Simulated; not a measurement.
System: SiGe, space group P6_3mc (No. 186).

Starting cell:
```
CELL_PARAMETERS angstrom
3.66412 0.00000 0.00000
-1.83206 3.17322 0.00000
0.00000 0.00000 6.08523
ATOMIC_POSITIONS crystal
Si 0.66667 0.33333 0.87358
Si 0.33333 0.66667 0.37358
Ge 0.66667 0.33333 0.50142
Ge 0.33333 0.66667 0.00142
```

Computed with an electronic-structure code: harmonic phonon frequencies at the zone centre with atoms at rest in the given cell, without the long-range term of polar modes, the three translations left out, imaginary frequencies are negative; plane waves with PAW datasets, Γ-centred k mesh. Level: PBEsol, no spin polarisation.

- wave cutoff: 420 eV
- k mesh: 12×12×8
- occupations: Gaussian
- smearing width: 0.01 eV
- pressure: 22 GPa
- phonon method: linear response

Describe the result: the zone-centre optical phonon frequencies (the three acoustic modes are left out).

Two modes are imaginary, the softest at 22.0i cm⁻¹, so the structure is dynamically unstable. The highest mode lies at 485.9 cm⁻¹. The optical modes lie at 22.0i (×2), 264.9, 476.3, 477.0 (×2), 480.9 (×2), 485.9 cm⁻¹.

| frequency (cm⁻¹) |
| --- |
| −22.0 |
| −22.0 |
| 264.9 |
| 476.3 |
| 477.0 |
| 477.0 |
| 480.9 |
| 480.9 |
| 485.9 |

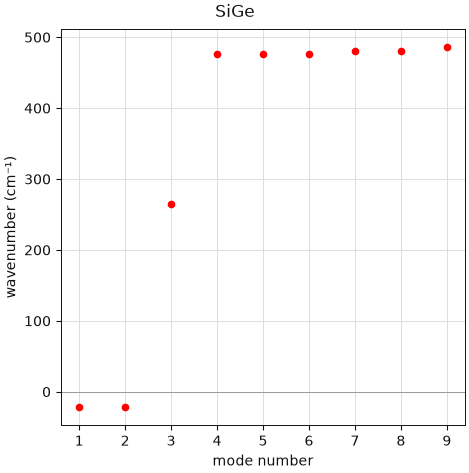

Imaginary frequencies are drawn as negative.

Keep in mind: the gap is small or closes, and spin-orbit coupling could change it; metal sensitive to the k mesh; narrow smearing for a metal.

Time and hardware: the PBEsol phonon run behind this took 2.7 min on one thread of Intel Xeon Platinum 8488C (Sapphire Rapids), with a peak memory of 2 GiB. Command: `dft run input.yaml --threads 1 --pin off --max-ram 3072MiB --backend cpu --events-out ev --progress --plain --runs-dir out`. The host was shared, so the time is rough. The program was a development build.
